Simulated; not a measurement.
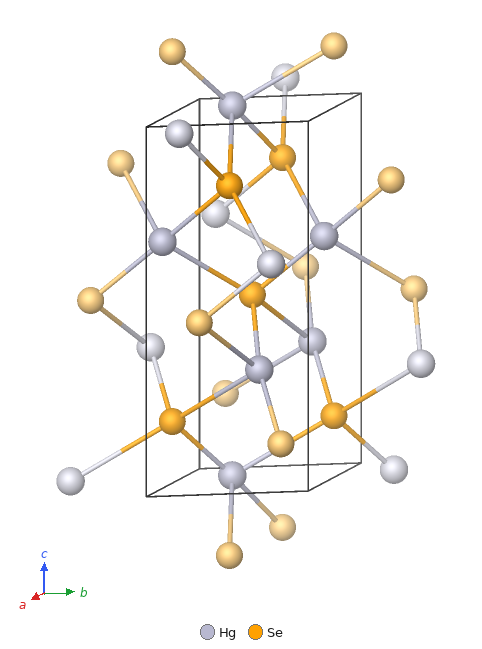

Structure drawing (ball-and-stick), viewed slightly off an axis. The frame is the conventional unit cell; atoms at its boundary are shown with their periodic copies. The first bonded neighbours in the surrounding cells are also shown, in fainter colours.

HgSe, space group P3_221 (No. 154), a = 4.300 Å, b = 4.300 Å, c = 9.806 Å, α = 90.00°, β = 90.00°, γ = 120.00°. The structure comes from a structure listed in the Materials Project. Earlier steps of the study, as a rule a relaxation of our own, may have changed the cell and positions, so they can lie some per cent off the listed ones. An electronic-structure calculation with the program was run on it.

This one geometry was computed with an electronic-structure code (DFT, plane waves, PAW) at six levels of theory: r2SCAN, dielectric-dependent PBE0 (fraction 1/eps_inf of PBE), PBE, HSE06, r2SCANh and PBE0.

> Which level gives the highest pressure at this volume, and what does that say about its equilibrium volume?

Highest: PBE (2.9 GPa), which points to the largest equilibrium volume. Lowest, with the smallest volume: r2SCAN (1.1 GPa), HSE06 (1.1 GPa), r2SCANh (0.7 GPa) and PBE0 (1.1 GPa). Levels within 0.5 GPa of each other can't be told apart.

> How does the band gap change with the level of theory?

PBE: a gap of 0.85 eV, indirect; r2SCAN: a gap of 1.07 eV, indirect; dielectric-dependent PBE0 (fraction 1/eps_inf of PBE): a gap of 1.23 eV, indirect; HSE06: a gap of 1.45 eV, indirect; r2SCANh: a gap of 1.52 eV, indirect; PBE0: a gap of 2.05 eV, indirect.

> Collect the results in a table.

| level | cutoff (eV) | k-mesh of the run's cell | gap (eV) | pressure (GPa) |
| --- | --- | --- | --- | --- |
| r2SCAN | 500 | 12×12×4 | 1.07 | 1.1 |
| dielectric-dependent PBE0 (fraction 1/eps_inf of PBE) | 420 | 6×6×2 | 1.23 | 2.3 |
| PBE | 420 | 12×12×4 | 0.85 | 2.9 |
| HSE06 | 420 | 6×6×2 | 1.45 | 1.1 |
| r2SCANh | 500 | 6×6×2 | 1.52 | 0.7 |
| PBE0 | 420 | 6×6×2 | 2.05 | 1.1 |

Gaps are taken on the k-mesh or band path of each run.

Timing: 6 timed runs behind this (inputs of 6 atoms) needed 13 s to 3.1 min of wall time each (median 1.7 min), on 4 threads of Intel Xeon 6975P-C (Granite Rapids). For example: PBE band structure, 13 s; r2SCAN single point, 15 s; PBE0 single point, 1.7 min; HSE06 single point, 1.8 min; r2SCANh single point, 2.2 min. Launch command: `dft run input.yaml --threads 4 --pin off --max-ram 5529MiB --backend cpu --events-out ev --progress --plain --runs-dir out`. The times give a sense of scale, and aren't a controlled comparison. The hosts were shared, and the program was a development build.
